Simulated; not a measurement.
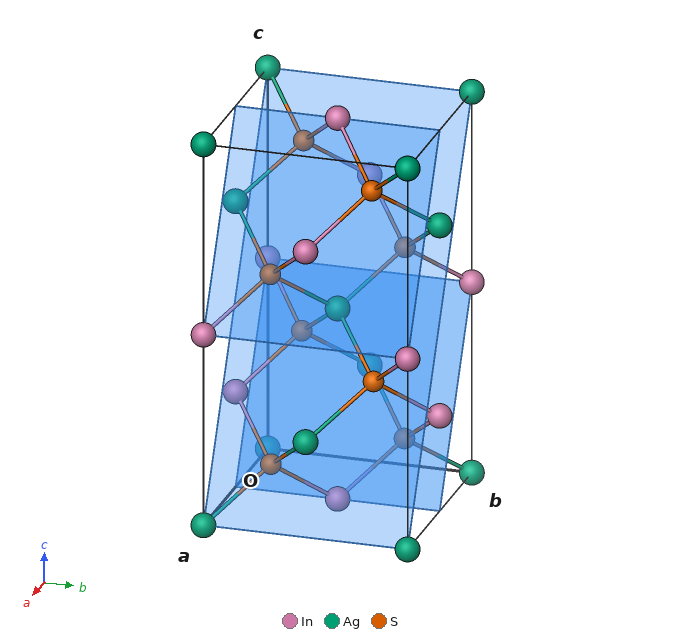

Crystal: InAgS2, a calculation's input that goes back to an entry of the Crystallography Open Database (an earlier step may have relaxed or displaced it). Every member of one family of equally spaced planes, hx + ky + lz = a whole number, that cuts the unit cell is shaded (one member passes through the origin O, touching the cell only at an edge or corner). Symmetry computed with spglib at a tolerance of 0.002 Å; standard conventional cell.

a = 5.829 Å, b = 5.829 Å, c = 11.197 Å, α = 90.00°, β = 90.00°, γ = 90.00°.

Which (hkl) family is drawn?

(2 0 2); the opposite sign names the same planes. The member next to the origin meets the axes a at 1/2, b never, c at 1/2.

What is the spacing?

d = 2.585 Å.

Which atoms of the cell lie in these planes (within 0.03 Å)?

2 of the 4 In, 2 of the 4 Ag.

The space group is No. 122, I-42d. How many reflections hkl are equivalent to this one (itself included), and does it occur?

8 reflections are equivalent in the Laue class 4/mmm. The space group allows the reflection.

The PBE single point behind this (16 atoms in its input) took 2.3 s of wall time on 4 threads of Intel Xeon 6975P-C (Granite Rapids), with a peak memory of 1 GiB. The host was shared, and the program was a development build.
